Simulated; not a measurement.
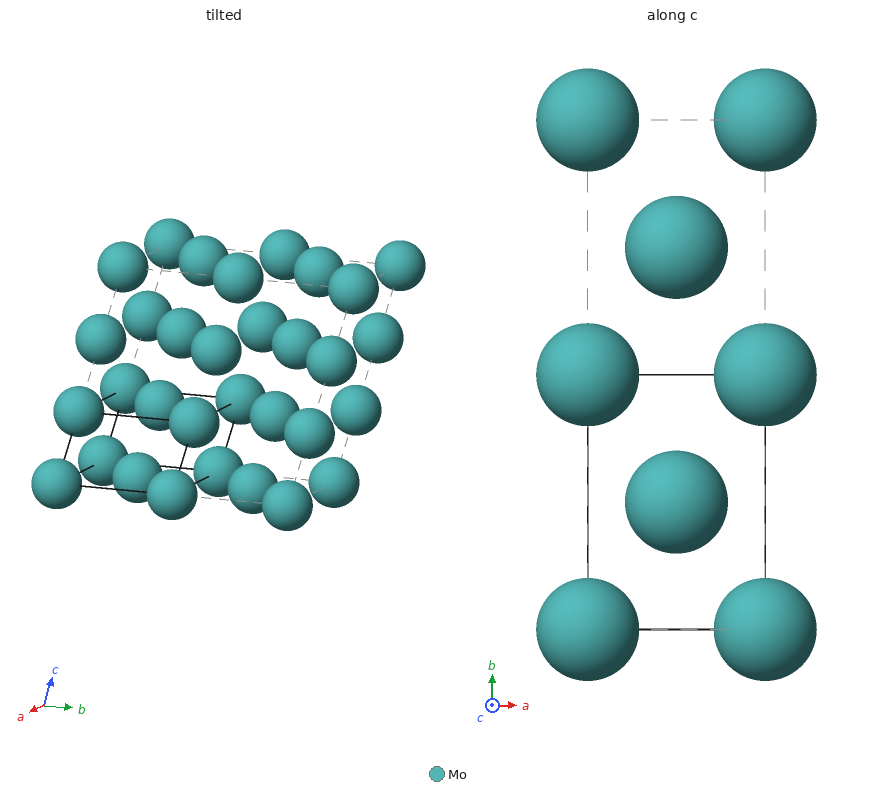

A spheres-only picture of a crystal structure, seen slightly off an axis and along the c axis. A 1×2×3 array of cells is drawn; the conventional unit cell has the solid edges.

Mo, space group C2/m (No. 12), a = 3.72 Å, b = 4.02 Å, c = 2.66 Å, α = 90.00°, β = 131.19°, γ = 90.00°.

Electronic-structure method: unnamed code, DFT PBEsol, scalar-relativistic, plane waves, PAW. Parameters: E_cut = 420 eV, k-points about 0.24 Å⁻¹ apart, Gaussian smearing of 0.1 eV, no spin polarisation.

> Does it come out as a metal, or with a gap?

No gap: in this calculation bands cross the Fermi level.

> Under what pressure is the structure?

The computed pressure is 11.0 GPa (compressed: it would expand). The stress isn't hydrostatic: its largest component is 16.5 GPa in size.

Origin of the cell: a structure based on an entry of the Crystallography Open Database. The cell was then strained or its atoms displaced on purpose. The program was used for an electronic-structure calculation on it.

At this level of theory the cell isn't at rest (compressed, at 11 GPa), so its distances can differ from those at equilibrium, the more so the softer the solid.

The PBEsol single point behind this took 5.7 s (wall time) on one thread (processor not recorded). The program was a development build.
